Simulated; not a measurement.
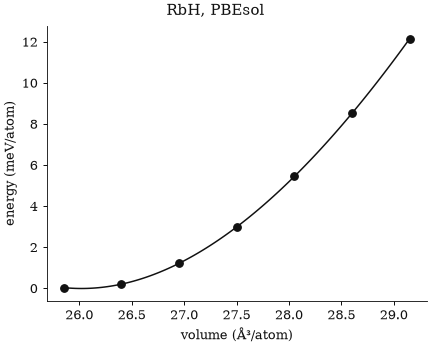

Plotted: energy against volume for RbH, space group Fm-3m (No. 225).

Starting cell:
```
CELL_PARAMETERS angstrom
0.00000 3.01850 3.01850
3.01850 0.00000 3.01850
3.01850 3.01850 0.00000
ATOMIC_POSITIONS crystal
Rb 0.00000 0.00000 0.00000
H 0.50000 0.50000 0.50000
```

Computed with an electronic-structure code: all-electron LAPW DFT, no spin polarisation; energies at scaled volumes of the given cell, shape and fractions fixed, counted from the fit's minimum, third-order Birch-Murnaghan fit. Level: PBEsol.

```csv
setting,value
k mesh,8×8×8
occupations,Fermi–Dirac
smearing width,0.05 eV
potentials,"all electron LAPW, scalar relativistic"
program settings,basis error eV/atom 0.001
```

From this curve and the settings, what does the calculation give for the pressure at the same points?

The pressure falls from 0.08 GPa at volume 25.85 Å³/atom to −1.13 GPa at 29.15 Å³/atom.

```csv
volume (Å³/atom),pressure (GPa)
25.85,0.08
26.40,-0.18
26.95,-0.41
27.50,-0.62
28.05,-0.81
28.60,-0.98
29.15,-1.13
```

Run time: the PBEsol equation of state behind this (2 atoms in its input) took 14 s of wall time on one thread of AMD EPYC 7R43 (Zen 3). The host was shared, so the time is rough. The program was a development build.
